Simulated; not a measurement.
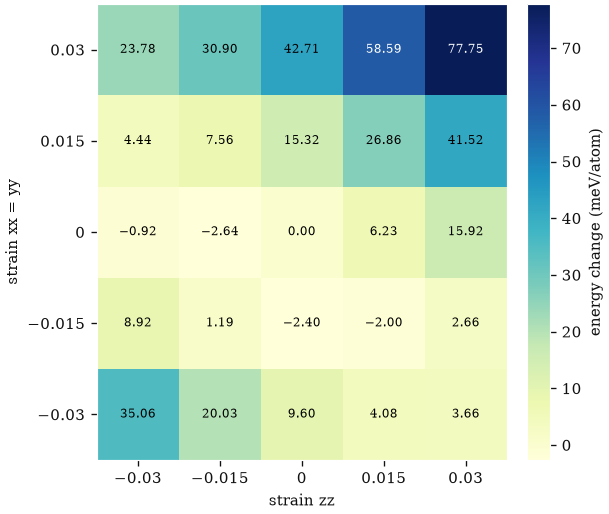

The picture above shows the map of the energy change over strain zz and strain xx = yy.

Calculation: biaxial strain in the xy plane and strain along z of a crystal, fractional coordinates fixed, by plane-wave density functional theory with PAW datasets, free energies less that of the undisturbed cell, pressure positive in compression. Level: PBEsol, no spin polarisation.

**For which of these solids was it computed?**
A. ZrOs, Pm-3m (No. 221), 17.4 Å³/atom
B. Ca, Fm-3m (No. 225), 43.6 Å³/atom
C. YRh, Pm-3m (No. 221), 19.8 Å³/atom
D. KMgF₃, Pm-3m (No. 221), 12.7 Å³/atom

C, YRh: energy change from −2.64 meV/atom to 77.75 meV/atom. The others give: ZrOs, energy change from 0 meV/atom to 117 meV/atom; Ca, energy change from −11.44 meV/atom to 43.70 meV/atom; KMgF₃, energy change from 0.00 meV/atom to 28.35 meV/atom.

For Ca, limits of the calculation: reference crystal is not relaxed.

For KMgF₃, limits of the calculation: reference crystal is not relaxed.

For YRh, limits of the calculation: reference crystal is not relaxed.

For ZrOs, limits of the calculation: reference crystal is not relaxed.

Timing: 97 of the runs behind this (PBEsol single point) took 1.1 to 9.4 s of wall time each (median 3.6 s), on one thread of various Arm Neoverse and Intel Xeon processors. Launch command: `dft run input.yaml --threads 1 --pin off --max-ram 2560MiB --backend cpu --events-out ev --progress --plain --runs-dir out`. The hosts were shared, so the times are rough. The program was a development build.
